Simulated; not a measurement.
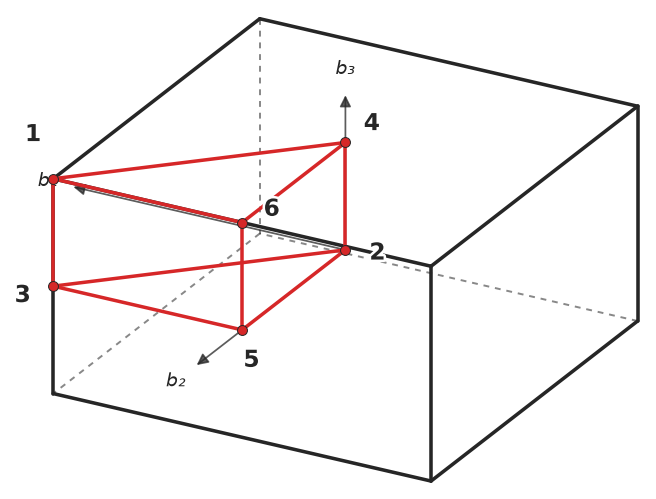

For SnClF, the input geometry of an electronic-structure calculation (not necessarily at equilibrium): the first Brillouin zone of a primitive tetragonal lattice (tP; extended symbol tP1) is drawn with its special points numbered. The drawing is computed from the coordinates (standard cell, symmetry found to 0.002 Å).

a = 4.055 Å, b = 4.055 Å, c = 7.364 Å, α = 90.00°, β = 90.00°, γ = 90.00°.

Labels and path follow the convention of Hinuma et al. (2017), as computed by seekpath; the arrows show the directions of the reciprocal primitive vectors b₁, b₂, b₃, in which coordinates are given.

Give the label and coordinates of each numbered point.

Answer.
```json
{"no.": "1", "label": "A", "coordinates": "(1/2, 1/2, 1/2)"}
{"no.": "2", "label": "Γ", "coordinates": "(0, 0, 0)"}
{"no.": "3", "label": "M", "coordinates": "(1/2, 1/2, 0)"}
{"no.": "4", "label": "Z", "coordinates": "(0, 0, 1/2)"}
{"no.": "5", "label": "X", "coordinates": "(0, 1/2, 0)"}
{"no.": "6", "label": "R", "coordinates": "(0, 1/2, 1/2)"}
```

Time and hardware: the PBEsol single point behind this (18 atoms in its input) took 7.8 s of wall time on 4 threads (processor not recorded). Command: `dft run input.yaml --threads 4 --pin off --max-ram 5120MiB --backend cpu --events-out ev --progress --plain --runs-dir out`. The program was a development build.
